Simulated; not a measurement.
Consider CoGe.

Input

```
crystal:
  lattice:
    - [5.7594729666, -1.8566767014, -0.0063235503]
    - [5.7594729666, 1.8566767014, -0.0063235503]
    - [-0.8013369316, 0.0, 5.0372989769]
  atoms:
    - { symbol: Co, position: [0.0, 0.0, 0.0] }
    - { symbol: Co, position: [0.0, 0.0, 0.5] }
    - { symbol: Co, position: [0.8027816938, 0.8027816938, 0.6729854751] }
    - { symbol: Co, position: [0.1972183062, 0.1972183062, 0.3270145249] }
    - { symbol: Ge, position: [0.8166319769, 0.8166319769, 0.1810615439] }
    - { symbol: Ge, position: [0.1833680231, 0.1833680231, 0.8189384561] }
    - { symbol: Ge, position: [0.5695692598, 0.5695692598, 0.2814340445] }
    - { symbol: Ge, position: [0.4304307402, 0.4304307402, 0.7185659555] }
basis:
  ecutwfc: 420
kpoints:
  mp_grid: { grid: [12, 12, 8] }
hamiltonian:
  xc: pbesol
scf:
  occupations: { method: gaussian, width: 0.15 }
output:
  forces: true
  stress: true
  eigenvalues: true
  write_density: true
  write_potential: true
  elf: true
  volumetric_format: npy
```

Run with:

```sh
dft run input.yaml --threads 2 --pin off --max-ram 5120MiB --backend cpu --events-out ev --progress --plain --runs-dir out
```

Below, planes, directions and counts refer to the conventional cell (a = 11.52 Å, b = 3.71 Å, c = 5.10 Å, α = 90.00°, β = 99.10°, γ = 90.00°).

Space group C2/m; a structure from a database of computed crystals, not necessarily the ambient phase; changed on purpose from its base cell (strain +0.000 along x and y, +0.050 along z, atoms carried along); computed pressure about −8 GPa in this cell; computed without spin polarisation.

All numbers below come from DFT PBEsol, scalar-relativistic, plane waves, PAW.

What will maps of the valence pseudo-density and electron localisation function show?

Co–Ge (2.44 Å): ρ is about 0.41 e/Å³ halfway; the ELF is about 0.40 at the midpoint.
Co–Ge (2.54 Å): ρ is about 0.37 e/Å³ halfway, with its minimum of 0.33 e/Å³ about 1.1 Å from Co; the ELF is about 0.35 at the midpoint.

Does the calculation give a band gap?

It has no gap at the Fermi level at this level of theory.

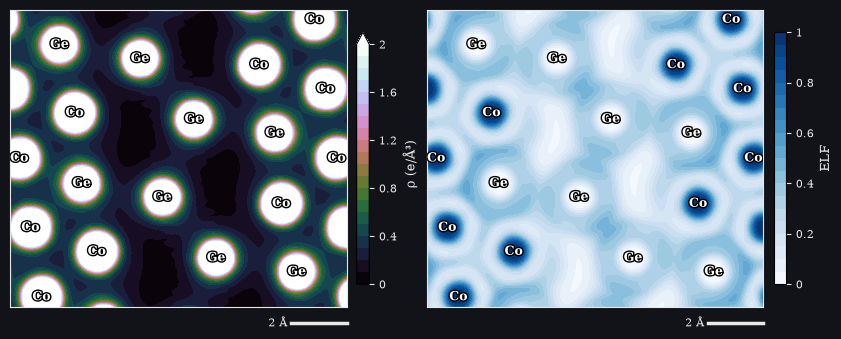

Computed valence pseudo-density and electron localisation function on the (010) plane of the conventional cell, in this order. 

Cost: the PBEsol single point behind this (8 atoms in its input) needed 56 s of wall time on 2 threads of Intel Xeon 6975P-C (Granite Rapids), with a peak memory of 1.8 GiB. The host was shared, and the program was a development build.
